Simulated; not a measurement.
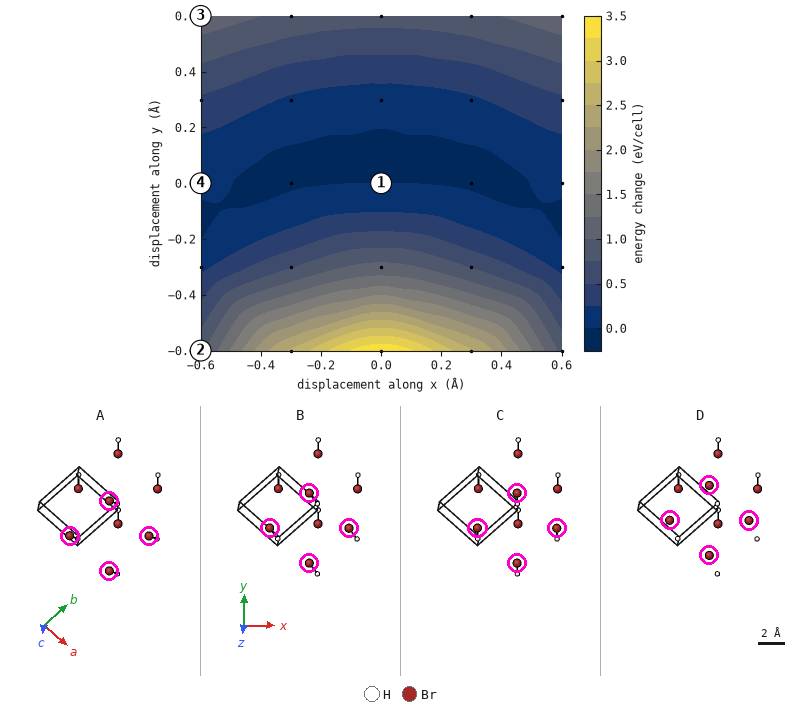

Crystalline HBr (Cmc2_1): a Br atom (one in each cell of 4 atoms) is moved over the plane of the Cartesian directions x and y, all else fixed. The map is interpolated between the computed points (dots). The frames are shuffled; each belongs to one numbered point. A ball-and-stick model of the cell of the calculation, repeated 2 × 2 × 1 with one cell outlined, seen nearly along the normal of the scanned plane. The ringed atoms are those of the scanned coordinates.

Computed with an electronic-structure code, DFT LDA, scalar-relativistic, plane waves, PAW. (plane-wave cutoff 420 eV; k-point mesh 6 × 6 × 4; occupations gaussian; smearing width 0.05 eV; no spin polarisation). Energies (free energies at the smearing named) are counted from the cell as listed in its source, which wasn't relaxed.

Which frame belongs to which numbered point?

Answer. Point 1 is frame C, at (0.00, 0.00) and 0.00 eV/cell; 2 is frame A, at (−0.60, −0.60) and 0.92 eV/cell; 3 is frame D, at (−0.60, 0.60) and 1.16 eV/cell; 4 is frame B, at (−0.60, 0.00) and 0.03 eV/cell. In pairs of (displacement along x (Å); displacement along y (Å)): the lowest computed points lie at (−0.30, 0.00), (0.30, 0.00) (−0.03 eV/cell), the highest at (0.00, −0.60) (3.43 eV/cell).

Time and hardware: 15 of the runs behind this (LDA single point; inputs of 4 atoms) took 1.5 to 3.3 s of wall time each (median 2.7 s), on one thread (processor not recorded). Launch command: `dft run input.yaml --threads 1 --pin off --max-ram 1228MiB --backend cpu --events-out ev --progress --plain --runs-dir out`. The program was a development build.
